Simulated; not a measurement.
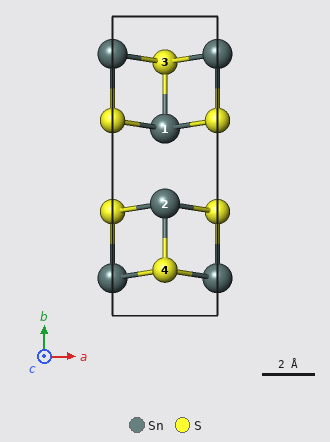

*The structure as given in the input (ball-and-stick view of the cell 2 times as large as that of the calculation, set on its symmetry axes, along the c axis; atoms are numbered from 1 in the order of the input).*

## SnS: single-point calculation (part 1 of 2)

System: SnS (Cmcm, 4 atoms in the cell).
Method: DFT, HSE06, plane waves, PAW, no spin polarisation (unnamed code).

The structure derives from an entry of the Crystallography Open Database. The geometry comes from this level: r2scan-rvv10. Figures and captions count atoms from 1; the log counts them from 0 in places.

## The input
```yaml
crystal:
  lattice:
    - [2.0303195424, -5.7895544543, 0.0]
    - [2.0303195424, 5.7895544543, 0.0]
    - [0.0, 0.0, 4.0647082352]
  atoms:
    - { symbol: Sn, position: [0.874746023, 0.125253977, 0.25] }
    - { symbol: Sn, position: [0.125253977, 0.874746023, 0.75] }
    - { symbol: S, position: [0.6524406359, 0.3475593641, 0.25] }
    - { symbol: S, position: [0.3475593641, 0.6524406359, 0.75] }
kpoints:
  mp_grid: { grid: [4, 4, 4] }
  band_path:
    path:
      - [0.0, 0.0, 0.0]
      - [-0.5, 0.5, 0.0]
      - [-0.2807452842, 0.7192547158, 0.0]
      - [0.2807452842, 0.2807452842, 0.0]
      - [0.0, 0.0, 0.5]
      - [0.2807452842, 0.2807452842, 0.5]
      - [-0.2807452842, 0.7192547158, 0.5]
      - [-0.5, 0.5, 0.5]
      - [0.0, 0.5, 0.0]
      - [0.291667, 0.292969, 0.0]
      - [-0.5, -0.5, 0.3333333333]
    npoints: 1
hamiltonian:
  xc: hse06
scf:
  occupations: { method: fixed }
  n_extra_bands: 5
output:
  forces: true
  stress: true
  eigenvalues: true
```

Hardware: 4 threads of Arm Neoverse V1, 24 GiB of memory available, shared host.

Run as:
```bash
dft run input.yaml --threads 4 --pin off --max-ram 5529MiB --backend cpu --events-out ev --progress --plain --runs-dir out
```

## What the program printed
```
Warning: output.stress: scf.convergence.dr2_threshold = 1e-7 eV (the SCF's general default) is looser than the 4e-10 eV advised for a printed stress (1e-10 eV for each atom of the cell: 4). What an SCF threshold leaves in a stress goes as its square root, and in the free energy as the threshold itself, and one threshold admits the most on a small cell: of the crystals measured, under no hybrid functional and no lock of the moments, on runs that ended without the residual-converged pass, on stresses that held no estimate of that error, the worst erred by over 100 MPa in a component at 1e-7 eV an atom and by under 5 at 1e-10. Set scf.convergence.dr2_threshold to 4e-10 eV or tighter. The threshold is an SCF's pass mark: one that does not reach it within its budget of iterations ends unconverged, or closes short of it on a stop that the run arms, and scf.convergence.dr2_threshold's page says what that costs each kind of run
Warning: output.stress: scf.exx.energy_threshold = 1e-6 eV is looser than the 4e-8 eV advised for a stress under a hybrid functional (1e-8 eV for each atom of the cell: 4). Every SCF of the exchange loop can meet its threshold on dr2 while the loop round them stops early: no threshold on dr2 bounds what that leaves in the stress. Set scf.exx.energy_threshold to 4e-8 eV or tighter. The threshold is the loop's pass mark: a loop that does not reach it within its budget of cycles ends unconverged, and scf.exx.energy_threshold's page has the law
scf.n_extra_bands = 5 over 20 filled bands (N_el = 40.0): the run solves 25 bands
Engine: dft, aarch64-unknown-linux-gnu
Pseudopotentials: kind: paw
Pseudopotential: Sn, paw, valence charge 14, recommended cutoff 420 eV (normal), Sn.paw
Pseudopotential: S, paw, valence charge 6, recommended cutoff 420 eV (normal), S.paw
Functional definition: HSE06
  parameter a = 0.25
  parameter omega = 0.11/bohr
  exchange = pbe_x - a*pbe_x_sr(omega) + a*exact_x_sr(omega)
  correlation = pbe_c
davidson cushion auto → on  (no smearing: the cushion is to keep the highest requested band from converging to the state above it; pin scf.eigensolver.cushion to override)
Crystal: 4 atoms, lattice volume = 95.558 Å³
Basis set: ecut = 420 eV, 1889 PW (Γ), exchange–correlation on 90×90×60 points (8 copies of the dense FFT grid, shifted against one another)
Bands: 25, of which v1, the nominal top of the filled ones, is band 20 counted from 1 (19 counted from 0)
Symmetry: 8 space group operations
Space group: Cmcm (ITA 63), of the structure as read, at distance tolerance 4.6e-5 Å
k-points: 21 of 64
Non-local potential: Sn, projectors of the file, l = 0: 2, l = 1: 2, l = 2: 2, l = 3: 2
Non-local potential: S, projectors of the file, l = 0: 2, l = 1: 2, l = 2: 2
PAW form: soft (Blöchl's): semilocal exchange-correlation on the pseudo side does not see the compensation charge
PAW frozen core: Sn, regenerated for the run's functional, and the local potential with it (the file was generated under x = pbe(κ = 0.804, μ = 0.2195149727645171), c = pbe(β = 0.06672455060314922))
PAW frozen core: S, regenerated for the run's functional, and the local potential with it (the file was generated under x = pbe(κ = 0.804, μ = 0.2195149727645171), c = pbe(β = 0.06672455060314922))
PAW one-centre angular grid: Sn, 590 points (default); XC on 64 Gauss nodes
PAW one-centre angular grid: S, 110 points (default); XC on 64 Gauss nodes
Initial density: superposition of atomic densities (neutral atoms: chi_scale 0, normalization atom), corrected by the library's trained network
Initial wavefunctions: pseudopotential atomic-orbital guess
Functional: x = pbe(κ = 0.804, μ = 0.2195149727645171), c = pbe(β = 0.06672455060314922), warm-up for x = pbe(κ = 0.804, μ = 0.2195149727645171) + 0.25 (exact − pbe) at short range (hse, ω = 0.20786987370883472 Å⁻¹), c = pbe(β = 0.06672455060314922); HSE06 as pw.x's `hse` composes it (authors' and Libxc's form: `xc: wpbeh`)
SCF iter   1: F=—  HF=-13854.303813 eV  |F-HF|=—  |Δ(HF+E_count)|=         —  Δρ=1.81e-3  dr2=3.75e-3  ethr=1.77e-3  ⟨swp⟩=8.0  Hψ=2397  notcnv=0
preconditioner: auto → none  [insulator: Δε(μ)=0.419 eV  Ē_g=16.647 eV  n_scr=26 (ndim 8)  ℏωp=24.0 eV  f_vac=0.000]
SCF iter   2: F=—  HF=-13854.304961 eV  |F-HF|=—  |Δ(HF+E_count)|=   1.15e-3  Δρ=8.78e-4  dr2=1.34e-3  ethr=9.38e-6  ⟨swp⟩=5.7  Hψ=1897  notcnv=0
SCF iter   3: F=—  HF=-13854.304797 eV  |F-HF|=—  |Δ(HF+E_count)|=   1.64e-4  Δρ=4.70e-4  dr2=1.36e-4  ethr=3.36e-6  ⟨swp⟩=3.8  Hψ=1371  notcnv=0
SCF iter   4: F=—  HF=-13854.304929 eV  |F-HF|=—  |Δ(HF+E_count)|=   1.33e-4  Δρ=1.64e-4  dr2=1.91e-5  ethr=3.40e-7  ⟨swp⟩=3.1  Hψ=1422  notcnv=0
iter 5 solved again at ethr=2.70e-9 eV; its pass at ethr=4.78e-8 eV (dr2=1.08e-6 eV) is discarded
SCF iter   5: F=-13854.304949 eV  HF=-13854.304949 eV  |F-HF|=3.65e-7  |Δ(HF+E_count)|=   1.97e-5  Δρ=4.45e-5  dr2=1.13e-6  ethr=2.70e-9  ⟨swp⟩=3.9  Hψ=2954  notcnv=0
SCF 1 stopped early in 5 iterations: F = -13854.304949 eV  dr2 = 1.13e-6
  greatest PAW one-centre occupation: 0.992 electrons in one spin orbital (limit 2), on the Sn atom at site 1 (counted from 0), in its partial waves of l = 2
Initial density: handed on by an earlier stage of this run
Initial wavefunctions: those handed on with the density
Functional: x = pbe(κ = 0.804, μ = 0.2195149727645171) + 0.25 (exact − pbe) at short range (hse, ω = 0.20786987370883472 Å⁻¹), c = pbe(β = 0.06672455060314922); HSE06 as pw.x's `hse` composes it (authors' and Libxc's form: `xc: wpbeh`)
Exchange kernel: α = 0.2500, screened, ω = 0.2079 Å⁻¹, Wigner–Seitz truncation, v(0) = 1039.6580 eV·Å³, q-mesh 4×4×4, nearest image of the exchange supercell L = 16.24 Å, pair-density grid 25×25×18, without the augmentation charges, whose exchange is taken in its separable form by FFT convolution over the k-point mesh (sized by the pseudopotential files, 27×45×30 at the most), smooth part of the exact exchange by density-matrix convolution
Frozen-core exchange: fock
SCF iter   1: F=—  HF=-13863.434956 eV  |F-HF|=—  |Δ(HF+E_count)|=         —  Δρ=5.19e-3  dr2=2.06e-2  ethr=2.83e-8  ⟨swp⟩=10.4  Hψ=3843  notcnv=0
preconditioner: auto → none  [insulator: Δε(μ)=0.779 eV  Ē_g=18.698 eV  n_scr=26 (ndim 8)  ℏωp=24.0 eV  f_vac=0.000]
SCF iter   2: F=—  HF=-13863.427988 eV  |F-HF|=—  |Δ(HF+E_count)|=   6.97e-3  Δρ=2.01e-3  dr2=3.91e-3  ethr=2.83e-8  ⟨swp⟩=6.9  Hψ=2886  notcnv=0  defer=11
SCF iter   3: F=—  HF=-13863.438481 eV  |F-HF|=—  |Δ(HF+E_count)|=   1.05e-2  Δρ=1.16e-3  dr2=1.71e-3  ethr=2.83e-8  ⟨swp⟩=7.1  Hψ=2615  notcnv=0
SCF iter   4: F=—  HF=-13863.437949 eV  |F-HF|=—  |Δ(HF+E_count)|=   5.32e-4  Δρ=1.40e-4  dr2=6.04e-5  ethr=2.83e-8  ⟨swp⟩=6.7  Hψ=2488  notcnv=0  defer=2
SCF iter   5: F=—  HF=-13863.438158 eV  |F-HF|=—  |Δ(HF+E_count)|=   2.09e-4  Δρ=1.58e-4  dr2=3.63e-5  ethr=2.83e-8  ⟨swp⟩=5.0  Hψ=2015  notcnv=0  defer=1
SCF iter   6: F=-13863.438148 eV  HF=-13863.438148 eV  |F-HF|=5.05e-7  |Δ(HF+E_count)|=   9.60e-6  Δρ=2.86e-5  dr2=2.43e-6  ethr=2.83e-8  ⟨swp⟩=4.0  Hψ=1603  notcnv=0
SCF 2 stopped early in 6 iterations: F = -13863.438148 eV  dr2 = 2.43e-6
  Residual-converged pass: ⟨swp⟩=4.0  Hψ=1635  notcnv=0  max |occ|·‖R‖ = 6.1e-6 eV (tolerance 6.7e-6 eV)  dr2=2.44e-6  dr2_onsite=8.74e-8  max |Δocc| = 0.0e0
  greatest PAW one-centre occupation: 0.993 electrons in one spin orbital (limit 2), on the Sn atom at site 1 (counted from 0), in its partial waves of l = 2
hybrid outer 1: dexx = +1.220e-2 eV, tail = 9.83e-5 eV
Exchange kernel: α = 0.2500, screened, ω = 0.2079 Å⁻¹, Wigner–Seitz truncation, v(0) = 1039.6580 eV·Å³, q-mesh 4×4×4, nearest image of the exchange supercell L = 16.24 Å, pair-density grid 25×25×18, without the augmentation charges, whose exchange is taken in its separable form by FFT convolution over the k-point mesh (sized by the pseudopotential files, 27×45×30 at the most), smooth part of the exact exchange by density-matrix convolution
Frozen-core exchange: fock
SCF iter   1: F=—  HF=-13863.437657 eV  |F-HF|=—  |Δ(HF+E_count)|=         —  Δρ=3.52e-5  dr2=2.81e-6  ethr=1.23e-6  ⟨swp⟩=3.6  Hψ=1223  notcnv=0
preconditioner: auto → none  [insulator: Δε(μ)=0.800 eV  Ē_g=18.701 eV  n_scr=26 (ndim 8)  ℏωp=24.0 eV  f_vac=0.000]
SCF iter   2: F=—  HF=-13863.437660 eV  |F-HF|=—  |Δ(HF+E_count)|=   2.90e-6  Δρ=1.85e-5  dr2=2.45e-7  ethr=6.30e-9  ⟨swp⟩=5.0  Hψ=1988  notcnv=0
SCF iter   3: F=—  HF=-13863.437660 eV  |F-HF|=—  |Δ(HF+E_count)|=   9.91e-8  Δρ=9.35e-6  dr2=5.18e-8  ethr=5.80e-10  ⟨swp⟩=4.3  Hψ=1447  notcnv=0  defer=3
SCF iter   4: F=—  HF=-13863.437660 eV  |F-HF|=—  |Δ(HF+E_count)|=   4.84e-9  Δρ=4.23e-6  dr2=1.12e-8  ethr=1.21e-10  ⟨swp⟩=3.2  Hψ=1321  notcnv=0  defer=1
SCF iter   5: F=—  HF=-13863.437660 eV  |F-HF|=—  |Δ(HF+E_count)|=  9.84e-10  Δρ=1.58e-6  dr2=3.59e-9  ethr=1.99e-11  ⟨swp⟩=3.2  Hψ=1366  notcnv=0
SCF iter   6: F=-13863.437660 eV  HF=-13863.437660 eV  |F-HF|=2.45e-9  |Δ(HF+E_count)|=   7.08e-9  Δρ=1.09e-6  dr2=2.90e-9  ethr=5.14e-12  ⟨swp⟩=4.9  Hψ=1619  notcnv=0  defer=7
SCF 3 converged in 6 iterations: F = -13863.437660 eV  dr2 = 2.90e-9
  Residual-converged pass: ⟨swp⟩=3.1  Hψ=1374  notcnv=0  max |occ|·‖R‖ = 6.1e-7 eV (tolerance 6.3e-7 eV)  dr2=2.91e-9  dr2_onsite=6.52e-11  max |Δocc| = 0.0e0
hybrid outer 2: dexx = +1.369e-6 eV, tail = 3.57e-8 eV, Δε = 3.98e-3 eV (about 1.32e-4 eV left of the loop's levels), ΔF = 1.82e-2 eV/Å (tail 3.06e-3)
Exchange kernel: α = 0.2500, screened, ω = 0.2079 Å⁻¹, Wigner–Seitz truncation, v(0) = 1039.6580 eV·Å³, q-mesh 4×4×4, nearest image of the exchange supercell L = 16.24 Å, pair-density grid 25×25×18, without the augmentation charges, whose exchange is taken in its separable form by FFT convolution over the k-point mesh (sized by the pseudopotential files, 27×45×30 at the most), smooth part of the exact exchange by density-matrix convolution
Frozen-core exchange: fock
SCF iter   1: F=—  HF=-13863.437660 eV  |F-HF|=—  |Δ(HF+E_count)|=         —  Δρ=2.05e-6  dr2=7.89e-9  ethr=4.46e-10  ⟨swp⟩=4.6  Hψ=1412  notcnv=0
SCF iter   2: F=-13863.437660 eV  HF=-13863.437660 eV  |F-HF|=6.73e-11  |Δ(HF+E_count)|=   2.20e-9  Δρ=4.31e-7  dr2=4.57e-10  ethr=1.73e-11  ⟨swp⟩=3.3  Hψ=1414  notcnv=0
SCF 4 converged in 2 iterations: F = -13863.437660 eV  dr2 = 4.57e-10
  Residual-converged pass: ⟨swp⟩=3.5  Hψ=1473  notcnv=0  max |occ|·‖R‖ = 5.8e-7 eV (tolerance 5.8e-7 eV)  dr2=4.45e-10  dr2_onsite=2.84e-11  max |Δocc| = 0.0e0
```

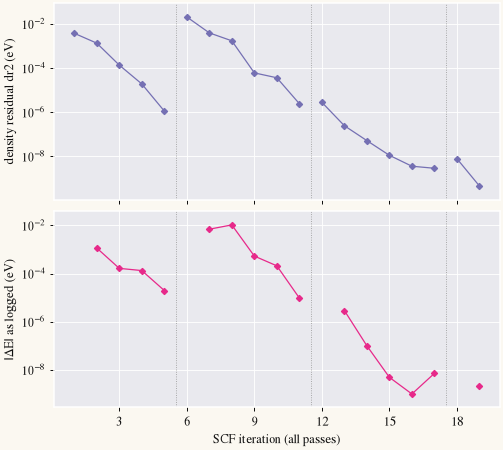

*Convergence of the self-consistent field: density residual dr2 and size of the energy change against the SCF iteration. The run starts with a semilocal functional; after that each stretch between dotted lines is one SCF of the hybrid functional between two exact rebuilds of the exchange operator by the outer loop. Early passes are stopped at a loose threshold.*

The passes take 5, 6, 6 and 2 iterations.

Cost: the HSE06 single point behind this (4 atoms in its input) took 76 s of wall time on 4 threads of Arm Neoverse V1. The machine was shared, and the unnamed code was a development build.
